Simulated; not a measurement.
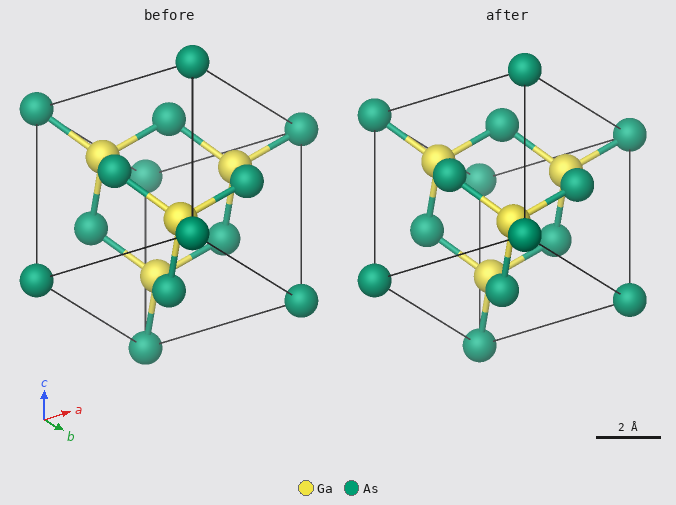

Left: a symmetric starting cell of GaAs (made from another compound by putting As in place of Bi). Right: the same structure after one change, at the same scale. The picture is a ball-and-stick view of the conventional cell (4 times the calculation's cell), seen from a free direction. Lengths and directions refer to the drawn axes.

Level of theory: DFT PBEsol, scalar-relativistic, plane waves, PAW. (plane-wave cutoff 420 eV; k-point mesh 10 × 10 × 10; occupations gaussian; smearing width 0.01 eV; no spin polarisation)

> What distinguishes the right structure from the left one?

All lengths are scaled by −3.6 % (volume −10.5 %), the atoms keeping their fractional coordinates. No relaxation follows. The starting cell wasn't computed here and needn't be at equilibrium, so the pressure needn't be due to the change alone.

> How do the computed properties respond?

The pressure is −2.7 GPa (not all of it need come from the change, since the unchanged cell can be under pressure at this level too). All forces vanish by symmetry. Among the bonded contacts that change: As–Ga 2.579 → 2.485 Å. The space group stays F-43m (No. 216).

Time and hardware: the PBEsol single point behind this (2 atoms in its input) needed 4.4 s (wall time) on one thread (processor not recorded). The program was a development build.
